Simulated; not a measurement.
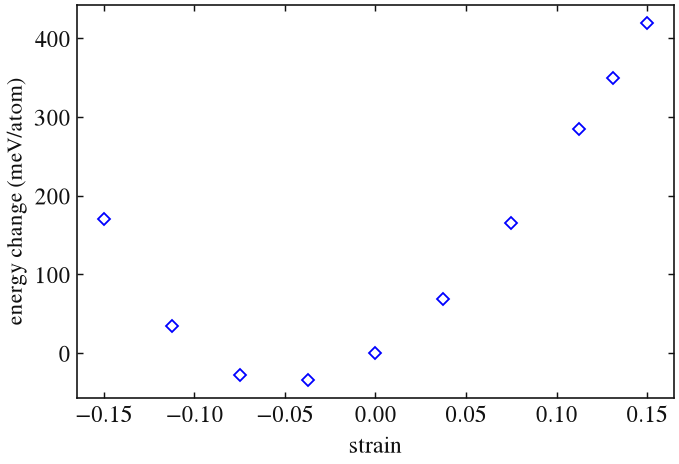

The figure shows the energy change against strain for Nb, space group Im-3m (No. 229).

Starting cell:
```yaml
crystal:
  lattice:
    - [-1.66395, 1.66395, 1.66395]
    - [1.66395, -1.66395, 1.66395]
    - [1.66395, 1.66395, -1.66395]
  atoms:
    - { symbol: Nb, position: [0.00000, 0.00000, 0.00000] }
```

Computed with an electronic-structure code: homogeneous strain of a crystal along one Voigt pattern with engineering shear, fractional coordinates fixed, by plane-wave density functional theory with PAW datasets, free energies less that of the undisturbed cell, pressure positive in compression; scalar-relativistic. Level: LDA, no spin polarisation.

- wave cutoff: 420 eV
- k mesh: 20×20×20
- occupations: Gaussian
- smearing width: 0.15 eV
- k shift: (0, 0, 0) (mesh steps)
- start: as given
- strain pattern: (0, 1, 0, 0, 0, 0) (xx yy zz yz xz xy with engineering shear)

From this curve and the settings, what does the calculation give for the tensile stress summed over the strain pattern and pressure at the same points?

The tensile stress summed over the strain pattern rises from −40.7 GPa at strain −0.1500 to 32.9 GPa at 0.1500, and changes sign near −0.050. The pressure falls from 23.4 GPa at strain −0.1500 to −26.1 GPa at 0.1500, and changes sign near −0.068.

| strain | tensile stress summed over the strain pattern (GPa) | pressure (GPa) |
| --- | --- | --- |
| −0.1500 | −40.7 | 23.4 |
| −0.1125 | −22.4 | 11.2 |
| −0.0750 | −7.3 | 1.4 |
| −0.0375 | 3.6 | −6.2 |
| 0.0000 | 12.3 | −12.3 |
| 0.0375 | 19.5 | −17.0 |
| 0.0750 | 25.1 | −20.8 |
| 0.1125 | 29.6 | −23.8 |
| 0.1312 | 31.4 | −25.0 |
| 0.1500 | 32.9 | −26.1 |

Note: reference crystal is not relaxed.

Run times: 10 of the runs behind this (LDA single point) took 2.8 to 8.7 s of wall time each (median 7.3 s), on one thread (processor not recorded). The program was a development build.
